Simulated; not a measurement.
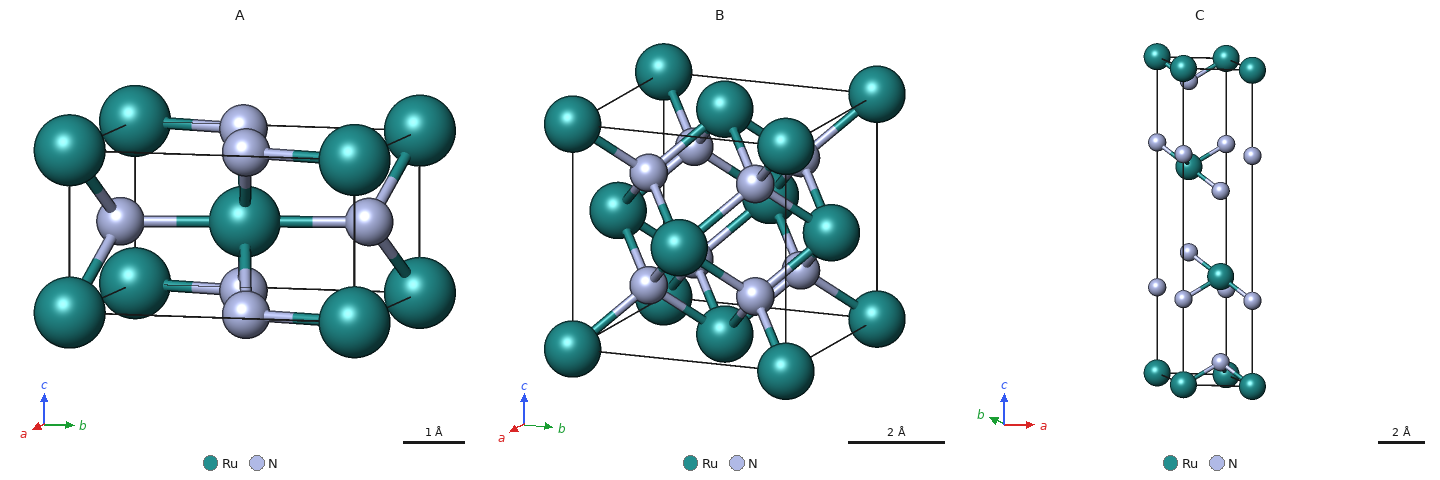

Three structures of RuN2, each relaxed to rest (conventional cells in solid outline, small ones repeated, each panel with its own scale). Method: DFT PBE, scalar-relativistic, plane waves, PAW, without spin polarisation.

Give the type and space group of each panel.

Answer. A: 6 atoms a cell on a primitive orthorhombic lattice, Pnnm; B: fluorite (CaF₂ type), Fm-3m; C: cadmium chloride (CdCl₂) type, R-3m.

Rank them by energy, lowest first.

Answer. A, then B (+712 meV/atom) and C (+867 meV/atom), energies at zero smearing.

Collect the results in a table.

Answer.
| panel | structure | E − E(lowest) (meV/atom) | volume (Å³/atom) | gap (eV) |
| --- | --- | --- | --- | --- |
| A | Pnnm | 0 | 9.1 | metal |
| B | Fm-3m | 712 | 9.4 | metal |
| C | R-3m | 867 | 13.1 | metal |

Some of these may be structure types tried for this composition rather than known phases, and the most stable form need not be among them. Gaps are taken on the k-mesh, the band path or extra points of each run.

Run times: 3 timed runs behind this (PBE cell relaxation; inputs of 3 to 6 atoms) took 29 to 99 s of wall time each, on 1 to 2 threads of Arm Neoverse V1 or Intel Xeon at 2.5 GHz (Skylake/Cascade Lake). The hosts were shared, and the program was a development build.
